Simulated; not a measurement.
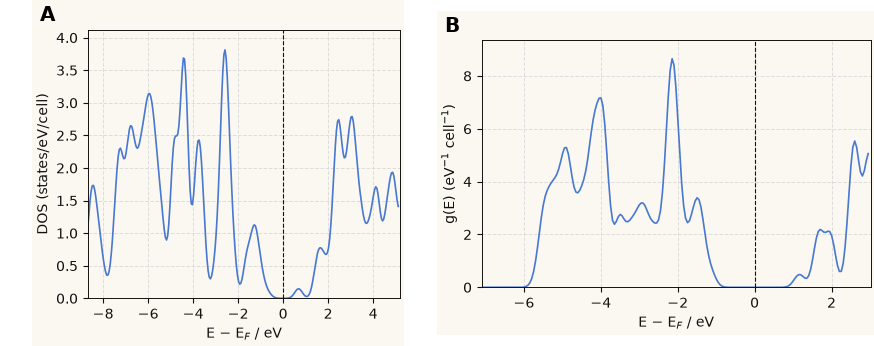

Two computed total densities of states (energies from the Fermi level, put mid-gap where there is a gap; curves built from the levels of the k mesh are broadened by Gaussians of 0.3 to 0.4 eV).

Match each plot to its system.
1. SrTiO$_{3}$, space group Pm-3m (No. 221), 5 atoms in the cell, cubic perovskite type, hydrostatic strain +1.0%; r2SCAN, the program
2. SnO, space group P4/nmm (No. 129), 4 atoms in the cell, hydrostatic strain +4.0%; HSE06, the program

Answer. A is 2 (SnO: gap 1.4 eV, 4 atoms in the cell); B is 1 (SrTiO$_{3}$: gap 2.2 eV, 5 atoms in the cell).

Timing: of two timed runs behind this, the shorter needed 2.5 s of wall time and the longer 22 s, on 2 threads of AMD EPYC 7R13 (Zen 3), plus one NVIDIA H100 GPU for one of the runs. Shared hosts; development build.
